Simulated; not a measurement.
## From Sn to Ir

System: Sn (Fm-3m, 1 atom in the cell).
Method of the first run: DFT PBEsol, scalar-relativistic, plane waves, PAW, no spin polarisation.
System of the second run: Ir (1 atom in the cell).

On the first run: The structure was made by swapping elements on the sites of another compound; it need not be a known phase. On the second run: The structure derives from a Materials Project entry. Text and figures count atoms from 1; the logs count them from 0 in places.

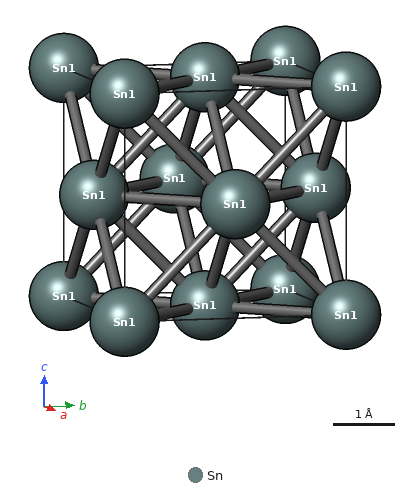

Figure 1. The structure as given in the input (ball-and-stick view of the cell 4 times as large as that of the calculation, set on its symmetry axes, seen slightly off an axis; atoms are numbered from 1 in the order of the input). Near neighbours in the crystal (not all of them lie inside the picture): Sn has 12 Sn at 2.68 Å.

The input, the first run:
```yaml
crystal:
  lattice:
    - [0.0, 1.8965904936, 1.8965904936]
    - [1.8965904936, 0.0, 1.8965904936]
    - [1.8965904936, 1.8965904936, 0.0]
  atoms:
    - { symbol: Sn, position: [0.0, 0.0, 0.0] }
basis:
  ecutwfc: 420
kpoints:
  mp_grid: { grid: [8, 8, 8] }
hamiltonian:
  xc: pbesol
scf:
  occupations: { method: gaussian, width: 0.1 }
output:
  forces: true
  stress: true
  eigenvalues: true
```

Command:
```bash
dft run input.yaml --threads 1 --pin off --max-ram 2560MiB --backend cpu --events-out ev --progress --plain --runs-dir out
```

Hardware: 1 thread of Arm Neoverse V1, 112 GiB of memory available, shared host.

Output, shortened to warnings, some set-up lines, iterations and results (the first run):
```
Basis set: ecut = 420 eV, 283 PW (Γ), exchange–correlation on 36×36×36 points (8 copies of the dense FFT grid, shifted against one another)
Symmetry: 48 space group operations
k-points: 29 of 512
Initial density: superposition of atomic densities (neutral atoms: chi_scale 0, normalization atom), corrected by the library's trained network
[...]
SCF iter   1: F=—  HF=-5945.946811 eV  |F-HF|=—  |Δ(HF+E_count)|=         —  Δρ=1.29e-2  dr2=1.41e-2  ethr=1.77e-3  ⟨swp⟩=5.7  Hψ=1998  notcnv=0
SCF iter   2: F=—  HF=-5945.940268 eV  |F-HF|=—  |Δ(HF+E_count)|=   6.54e-3  Δρ=3.53e-3  dr2=8.86e-4  ethr=1.01e-4  ⟨swp⟩=3.0  Hψ=787  notcnv=0  defer=8
SCF iter   3: F=—  HF=-5945.939969 eV  |F-HF|=—  |Δ(HF+E_count)|=   3.00e-4  Δρ=6.70e-4  dr2=2.30e-5  ethr=6.33e-6  ⟨swp⟩=2.0  Hψ=474  notcnv=0  defer=8
SCF iter   4: F=—  HF=-5945.939957 eV  |F-HF|=—  |Δ(HF+E_count)|=   1.12e-5  Δρ=5.93e-5  dr2=2.44e-7  ethr=1.64e-7  ⟨swp⟩=1.7  Hψ=383  notcnv=0  defer=8
SCF iter   5: F=-5945.939957 eV  HF=-5945.939957 eV  |F-HF|=1.96e-8  |Δ(HF+E_count)|=   1.11e-7  Δρ=1.30e-5  dr2=1.71e-8  ethr=1.74e-9  ⟨swp⟩=2.0  Hψ=520  notcnv=0  defer=8
SCF iter   6: F=-5945.939957 eV  HF=-5945.939957 eV  |F-HF|=1.58e-10  |Δ(HF+E_count)|=   1.05e-8  Δρ=1.22e-6  dr2=1.55e-10  ethr=1.22e-10  ⟨swp⟩=4.4  Hψ=1467  notcnv=0
SCF 1 converged in 6 iterations: F = -5945.939957 eV  dr2 = 1.55e-10
SCF converged after 6 iterations
Free energy (F): -5945.939957 eV
Harris-Foulkes:  -5945.939957 eV  (|F-HF|=1.58e-10)
Internal energy: -5945.933661 eV  (E = F + TS)
E sigma→0 (E₀):  -5945.936809 eV
Entropy (-TS):   -0.006296 eV (-6.296 meV/atom)
Fermi energy:    25.711113 eV
--- Per-component energies (eV) ---
  E_band       = 98.545289
  E_kinetic    = 204.478427
  E_local      = -311.572959  (includes V_loc(G=0)·N_el)
  E_nonlocal   = -28.916587
  E_hartree    = 347.835441
  E_xc         = -387.332302
  E_vxc        = -107.326497  (∫ρ·V_xc dr)
  E_paw        = -4065.018625  (= ΣΔE_a)
  E_vpaw       = -353.787503  (= ΣTr[D̂ρ^β])
  E_aug_tail   = -0.000000  (compensation charges beyond the density's cutoff)
  E_ewald      = -1705.691895
  E_core_change = 0.284840  (= ΣΔE_core)
  E_smearing   = -0.006296  (= −TS)
  E_closure    = 0.000000  (closes the sum)
  Σ components = -5945.939957   (vs F -5945.939957, Δ=0.00e0)
--- Forces (eV/Å), atoms counted from 1 ---
  atom   1  Sn     0.00000000     0.00000000     0.00000000
  max |Σ_I F_I| component: 1.31e-31 eV/Å
--- Stress (GPa, compression-positive) ---
      177.498186       0.000000       0.000000
        0.000000     177.498186       0.000000
        0.000000       0.000000     177.498186
  P = ⅓ Tr σ = 177.4982 GPa (1774.982 kbar)
```

The input of the second run differs as follows (lines with − go, lines with + come):
```diff
-    - [0.0, 1.8965904936, 1.8965904936]
-    - [1.8965904936, 0.0, 1.8965904936]
-    - [1.8965904936, 1.8965904936, 0.0]
+    - [0.0, 1.9269646676, 1.9269646676]
+    - [1.9269646676, 0.0, 1.9269646676]
+    - [1.9269646676, 1.9269646676, 0.0]
-    - { symbol: Sn, position: [0.0, 0.0, 0.0] }
+    - { symbol: Ir, position: [0.0, 0.0, 0.0] }
```

Predict how the results change.

The total energies belong to different systems, so their difference says nothing on which is more stable or more accurate. The pressure goes from 177.50 to −5.40 GPa. The volume per atom goes from 13.64 to 14.31 Å³. The number of SCF iterations is the same.

Output, shortened to warnings, some set-up lines, iterations and results (the second run):
```
Basis set: ecut = 420 eV, 283 PW (Γ), exchange–correlation on 40×40×40 points (8 copies of the dense FFT grid, shifted against one another)
Symmetry: 48 space group operations
k-points: 29 of 512
Initial density: superposition of atomic densities (neutral atoms: chi_scale 0, normalization atom), corrected by the library's trained network
[...]
SCF iter   1: F=—  HF=-11798.957342 eV  |F-HF|=—  |Δ(HF+E_count)|=         —  Δρ=7.72e-3  dr2=2.47e-3  ethr=1.77e-3  ⟨swp⟩=5.0  Hψ=1889  notcnv=0
SCF iter   2: F=—  HF=-11798.956855 eV  |F-HF|=—  |Δ(HF+E_count)|=   4.87e-4  Δρ=3.29e-3  dr2=2.49e-4  ethr=1.45e-5  ⟨swp⟩=2.3  Hψ=742  notcnv=0
SCF iter   3: F=—  HF=-11798.956941 eV  |F-HF|=—  |Δ(HF+E_count)|=   8.64e-5  Δρ=1.03e-3  dr2=2.46e-5  ethr=1.47e-6  ⟨swp⟩=1.1  Hψ=395  notcnv=0
SCF iter   4: F=—  HF=-11798.956956 eV  |F-HF|=—  |Δ(HF+E_count)|=   1.45e-5  Δρ=9.27e-5  dr2=2.96e-7  ethr=1.45e-7  ⟨swp⟩=2.1  Hψ=494  notcnv=0
SCF iter   5: F=-11798.956956 eV  HF=-11798.956956 eV  |F-HF|=1.61e-8  |Δ(HF+E_count)|=   2.67e-7  Δρ=1.34e-5  dr2=2.16e-8  ethr=1.74e-9  ⟨swp⟩=2.2  Hψ=527  notcnv=0
SCF iter   6: F=-11798.956956 eV  HF=-11798.956956 eV  |F-HF|=8.08e-10  |Δ(HF+E_count)|=   7.32e-9  Δρ=3.46e-6  dr2=1.16e-9  ethr=1.27e-10  ⟨swp⟩=3.0  Hψ=1266  notcnv=0
SCF 1 converged in 6 iterations: F = -11798.956956 eV  dr2 = 1.16e-9
SCF converged after 6 iterations
Free energy (F): -11798.956956 eV
Harris-Foulkes:  -11798.956956 eV  (|F-HF|=8.08e-10)
Internal energy: -11798.947675 eV  (E = F + TS)
E sigma→0 (E₀):  -11798.952316 eV
Entropy (-TS):   -0.009281 eV (-9.281 meV/atom)
Fermi energy:    25.336546 eV
--- Per-component energies (eV) ---
  E_band       = -90.701343
  E_kinetic    = 622.765088
  E_local      = -1079.406426  (includes V_loc(G=0)·N_el)
  E_nonlocal   = 75.789489
  E_hartree    = 412.035964
  E_xc         = -266.344047
  E_vxc        = -299.489187  (∫ρ·V_xc dr)
  E_paw        = -9088.671385  (= ΣΔE_a)
  E_vpaw       = -234.433501  (= ΣTr[D̂ρ^β])
  E_aug_tail   = 0.000052  (compensation charges beyond the density's cutoff)
  E_ewald      = -2475.381695
  E_core_change = 0.265285  (= ΣΔE_core)
  E_smearing   = -0.009281  (= −TS)
  E_closure    = -0.000000  (closes the sum)
  Σ components = -11798.956956   (vs F -11798.956956, Δ=0.00e0)
--- Forces (eV/Å), atoms counted from 1 ---
  atom   1  Ir    -0.00000000    -0.00000000     0.00000000
  max |Σ_I F_I| component: 5.75e-32 eV/Å
--- Stress (GPa, compression-positive) ---
       -5.403173       0.000000      -0.000000
       -0.000000      -5.403173      -0.000000
        0.000000       0.000000      -5.403173
  P = ⅓ Tr σ = -5.4032 GPa (-54.032 kbar)
```

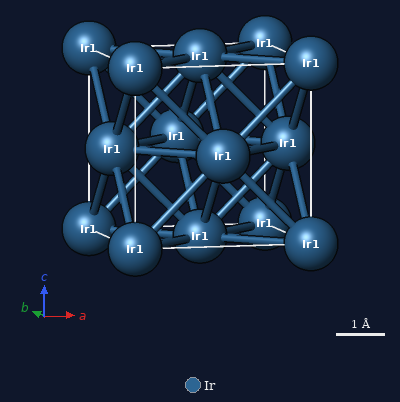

Figure 2. The input structure of the second run (ball-and-stick view of the cell 4 times as large as that of the calculation, set on its symmetry axes, seen slightly off an axis; atoms are numbered from 1 in the order of the input).

The two runs side by side:

| quantity | the first run | the second run |
| --- | --- | --- |
| outcome | converged | converged |
| free energy per atom (eV) | −5945.9400 | −11798.9570 |
| energy per atom, smearing taken to zero (eV) | −5945.9368 | −11798.9523 |
| gap on the mesh (eV) | 0.00 | 0.00 |
| pressure (GPa) | 177.50 | −5.40 |
| volume per atom (Å³) | 13.64 | 14.31 |
| largest force (eV/Å) | 0.000 | 0.000 |
| SCF iterations | 6 | 6 |
| irreducible k-points | 29 | 29 |
| plane waves at Γ | 283 | 283 |
| wall time (shared host) | 0.67 s | 0.65 s |

For the first run: The cell is under a pressure of 177 GPa at this level, so it is not at its equilibrium volume. For the second run: Spin–orbit coupling is left out, which matters for Ir. The cell is under a tension of 5.4 GPa at this level, so it is not at its equilibrium volume.
